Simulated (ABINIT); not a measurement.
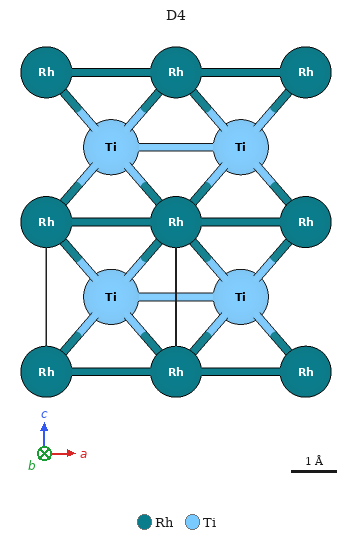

A crystal of TiRh (set up in P4/mmm), relaxed (cell and atoms) with several dispersion corrections. The picture shows the result with D4. The picture is a ball-and-stick view of the cell of the calculation, repeated 2 × 1 × 2 with one cell outlined, seen along the b axis.

Computed with ABINIT 10.8.3: PBE, JTH PAW PBE v2.0. Set-up: plane-wave cutoff 435.4 eV; k-point mesh 9 × 9 × 8; occupations fermi-dirac; smearing width 0.05 eV; optimiser LBFGS; force threshold 0.02 eV/Å; no spin polarisation.

```tsv
dispersion correction	volume (Å³/atom)	a (Å)	c (Å)
D4	14.627	2.937	3.391
none	15.012	2.963	3.419
D3	?	?	?
D3(BJ)	14.466	2.924	3.383
```

Estimate the missing row from the others, and compare with the calculation.

Answer. With D3 the volume is the smallest of the series, below D3(BJ) (14.466). The calculation gives 14.435 Å³/atom (a = 2.910 Å, c = 3.409 Å). In order of volume: D3 < D3(BJ) < D4 < none; the spread is 4.0 %.

Whether another phase lies lower wasn't checked.

Wall time of the runs with 2 atoms in the input: PBE+D4 cell relaxation, 4.6 min; PBE+D3(BJ) cell relaxation, 4.7 min; PBE cell relaxation, 4.9 min; PBE+D3 cell relaxation, 5.3 min. They ran on one thread of Arm Neoverse V1. This isn't a like-for-like benchmark. The hosts were shared with other jobs.
